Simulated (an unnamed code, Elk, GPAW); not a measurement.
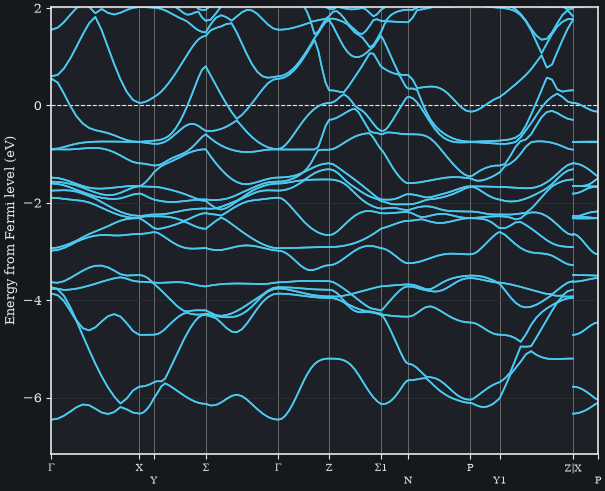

Band structure. Energies are counted from the Fermi level.

Question: Which of these calculations gave it?
A. fcc Ca, space group Fm-3m, 1 atom in the primitive cell (cubic a = 5.588 Å); TB-mBJ
B. LaNi2As2, space group I4/mmm, 5 atoms in the primitive cell (a = 4.111 Å, c = 10.036 Å (tetragonal axes)); PBEsol+SOC
C. Pt3Ag, space group Pm-3m (No. 221), 4 atoms in the cell (cubic a = 3.900 Å); PBEsol

Answer: B. A metal: 6 spinor bands cross the Fermi level along this path (the two partners of a degenerate pair count as two). A body-centred tetragonal lattice: the path Γ–X–Y–Σ–Γ–Z–Σ1–N–P–Y1–Z|X–P runs through the special points of its Brillouin zone.

Method: PBEsol, unnamed-code PAW, non-collinear spin, ferromagnetic start that ends with little or no moment, spin-orbit coupling, 7×7×7 k mesh, 420 eV cutoff, Fermi-Dirac smearing of 0.05 eV (unnamed code).

The PAW data sets were made with another functional. The k mesh is thin for a metal, so its Fermi level is uncertain. The cell is a database's computed one. In reduced coordinates of the cell that was run, X is (0.5, −0.5, 0), Y is (0.5, −0.5, 0.084), Σ is (0.292, −0.292, 0.292), Z is (0.5, 0.5, −0.5), Σ1 is (0.708, 0.292, −0.292), N is (0.5, 0, 0), P is (0.75, −0.25, −0.25) and Y1 is (0.916, 0.084, −0.5).

Wall time: PBEsol band structure with spin-orbit coupling in the unnamed code (5 atoms), 5 min on 2 threads of Intel Xeon at 2.7 GHz. The hosts were shared with other jobs. The unnamed code was a development build.
